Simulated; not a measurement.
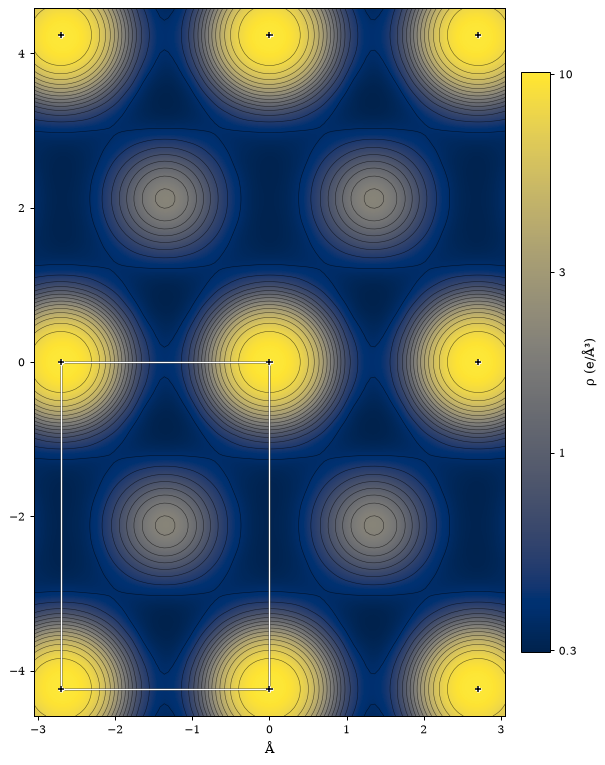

The valence pseudo-density on a plane through atoms (crosses mark nuclei in the plane).

The calculation used DFT, PBEsol, PAW with the program's default frozen-core files, scalar-relativistic.

Candidates:
A. V, a = 3.04 Å, b = 3.04 Å, c = 3.04 Å, α = 90.00°, β = 90.00°, γ = 90.00°. Space group Im-3m; computed pressure about −13 GPa in this cell; the program warned that a starting moment wasn't kept; spin-polarised, but the moments vanished.
B. Ru, a = 2.71 Å, b = 2.71 Å, c = 4.24 Å, α = 90.00°, β = 90.00°, γ = 120.00°. Space group P6₃/mmc; changed on purpose from its base cell (zz strain of -1 %, PAW files); computed pressure about −3 GPa in this cell; computed without spin polarisation.
C. C, a = 2.46 Å, b = 4.25 Å, c = 6.70 Å, α = 90.00°, β = 90.00°, γ = 90.00°. Space group Fmmm.

Which system is this?

Candidate B: Ru on the (100) plane of the conventional cell, which holds Ru. Ru–Ru (2.71 Å): the density is about 0.39 e/Å³ at the midpoint.

Timing: 3 timed runs behind this needed 5 to 23 s of wall time each, on one thread of Arm Neoverse V1 or Arm Neoverse V2. Launch command: `dft run input.yaml --threads 1 --pin off --max-ram 3072MiB --backend cpu --events-out ev --progress --plain --runs-dir out`. The hosts were shared, so the times are rough. The program was a development build.
